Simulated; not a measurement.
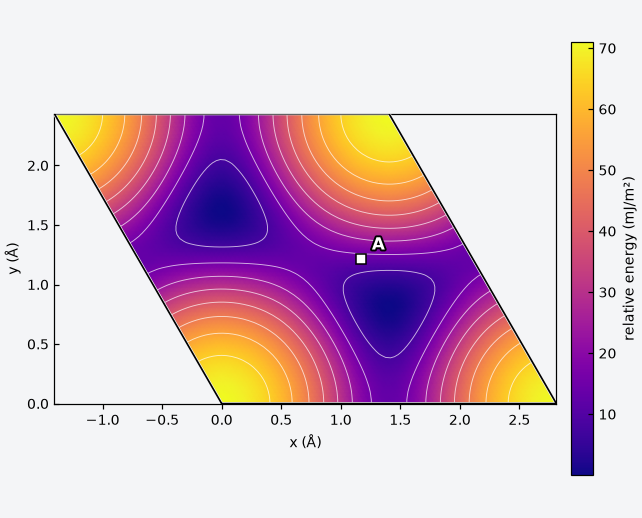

A bilayer of two NiO₂ sheets (1T type), the upper one turned by 180 degrees about the normal (6 atoms in the cell). 
- The upper layer of a bilayer is slid over the lower one; relaxed at each slide: the heights of all atoms; the origin of the map has O4 above O3.
- Places are given modulo a cell vector. The map is drawn in real space over the plane of the slide.
- Grid: 6 × 6 points; 7 points were computed and 29 follow by symmetry.
- Energies: mJ/m², counted from the lowest grid point.
- Theory: DFT PBE+D3(BJ), scalar-relativistic, plane waves, PAW. Settings: cutoff 420 eV, k-mesh 12×12×1, gaussian smearing 0.05 eV, no spin polarisation.

Drawn: a smooth colour map with a few white contour lines, the outline of one cell of the plane, the point A. Between grid points the surface is interpolated.

Question: Which way does the force act at A, and how strong is it?

Answer: A, at (4/6, 3/6) of the cell vectors, is not a stationary point. The computed force is 0.024 eV/Å in the plane, pointing down in the picture (components 0.000 and −0.024 eV/Å, for the cell of 6.84 Å², or 56 mJ/m² for each Å).

Timing: the run behind this (6 atoms in its input) took 15 min (wall time) on one thread of AMD EPYC 7R43 (Zen 3). The command was `dft run input.yaml --threads 1 --pin off --max-ram 3072MiB --backend cpu --events-out ev --progress --plain --runs-dir out`. The host was shared with other jobs. The program was a development build.
